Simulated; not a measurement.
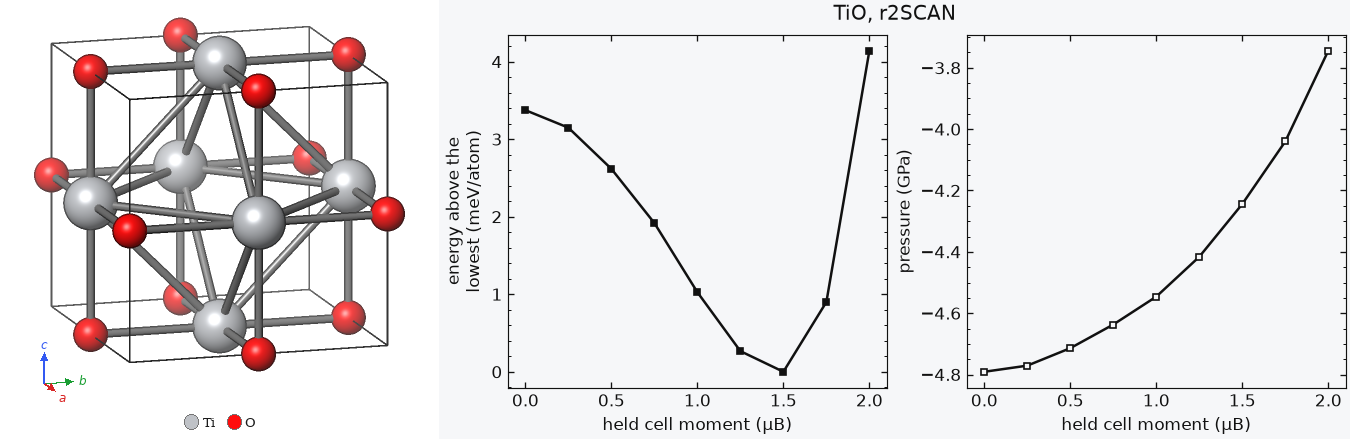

The figure shows the energy above the lowest and pressure against held cell moment for TiO, space group Pm-3m (No. 221). The conventional cell is drawn beside the plot.

Cell as given: a = 4.087 Å, b = 4.087 Å, c = 4.087 Å, α = 90.00°, β = 90.00°, γ = 90.00°; 6 atoms.

Calculation: fixed-spin-moment curve at fixed atoms: the total collinear moment of the cell is held, energies count from the lowest point of the curve, pressure is positive in compression; plane-wave DFT of a periodic cell. Level: r2SCAN, collinear spin.

cell charge 0 e; exact exchange fraction 0; potentials PAW default; wave cutoff 500 eV; k mesh 10x10x10; k shift none; occupation rule Gaussian; occupation width 0.1 eV.

**At which held cell moment is the energy above the lowest least?**

The lowest computed point is at held cell moment 1.50 μB (0.000 meV/atom).

**What does the pressure do across the range?**

It rises from −4.791 GPa at held cell moment 0.00 μB to −3.744 GPa at 2.00 μB.

Note: one run started without moments; not tested for a lower state.

The computed values:

```tsv
held cell moment (μB)	energy above the lowest (meV/atom)	pressure (GPa)
0.00	3.374	-4.791
0.25	3.148	-4.771
0.50	2.617	-4.714
0.75	1.918	-4.637
1.00	1.026	-4.546
1.25	0.266	-4.416
1.50	0.000	-4.244
1.75	0.900	-4.040
2.00	4.142	-3.744
```

Cost: 9 timed runs behind this (r2SCAN single point; inputs of 6 atoms) took 29 to 91 s of wall time each (median 75 s), on one thread of Intel Xeon at 2.5 GHz (Skylake/Cascade Lake). Launch command: `dft run input.yaml --threads 1 --pin off --max-ram 2560MiB --backend cpu --events-out ev --progress --plain --runs-dir out`. The hosts were shared with other jobs. The program was a development build.
